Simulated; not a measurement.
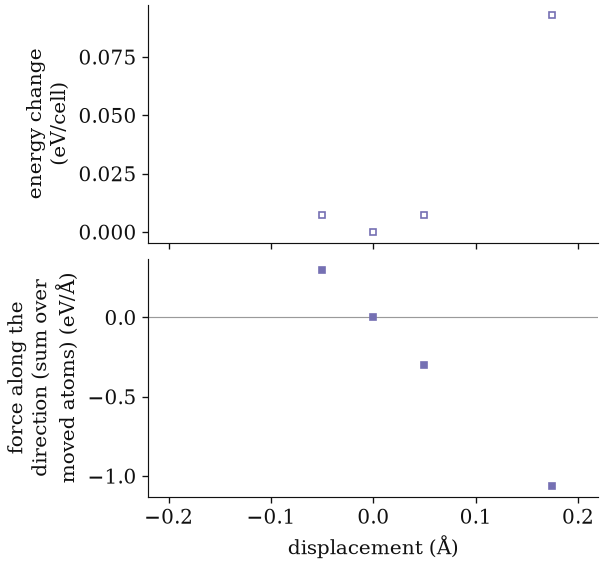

The figure shows the energy change and force along the direction (sum over moved atoms) against displacement for Al₃Cu, space group P4/mmm (No. 123).

Starting cell:
```yaml
crystal:
  lattice:
    - [2.77968, 0.00000, 0.00000]
    - [0.00000, 2.77968, 0.00000]
    - [0.00000, 0.00000, 7.60296]
  atoms:
    - { symbol: Al, position: [0.00000, 0.00000, 0.50000] }
    - { symbol: Al, position: [0.50000, 0.50000, 0.22069] }
    - { symbol: Al, position: [0.50000, 0.50000, 0.77931] }
    - { symbol: Cu, position: [0.00000, 0.00000, 0.00000] }
```

Method: all atoms of one element of a crystal moved along a line, all else fixed, by plane-wave density functional theory with PAW datasets, free energies less that of the undisturbed cell; scalar-relativistic. Level: PBEsol, no spin polarisation.

wave cutoff 420 eV; k mesh 18×18×6; occupations Gaussian; smearing width 0.15 eV; k shift (0, 0, 0) (mesh steps); start relaxed; moved element Al; direction (0, 0, −1) (Cartesian unit vector).

The points at displacement −0.15, −0.05, 0.1 and 0.2 follow from computed ones by symmetry.

The points at displacement −0.200 Å, −0.150 Å, −0.100 Å, 0.100 Å, 0.150 Å and 0.200 Å are left out of the plot. What values does the calculation give there?

| displacement (Å) | energy change (eV/cell) | force along the direction (sum over moved atoms) (eV/Å) |
| --- | --- | --- |
| −0.200 | 0.1213 | 1.22 |
| −0.150 | 0.0681 | 0.91 |
| −0.100 | 0.0302 | 0.61 |
| 0.100 | 0.0302 | −0.61 |
| 0.150 | 0.0681 | −0.91 |
| 0.200 | 0.1213 | −1.22 |

Run times: 6 of the runs behind this (PBEsol single point; inputs of 4 atoms) took 36 to 41 s of wall time each (median 41 s), on 1 to 2 threads of AMD EPYC (Zen 3) or Arm Neoverse N1. Launch command of the longest: `dft run input.yaml --threads 1 --pin off --max-ram 2560MiB --backend cpu --events-out ev --progress --plain --runs-dir out`. The hosts were shared with other jobs. The program was a development build.
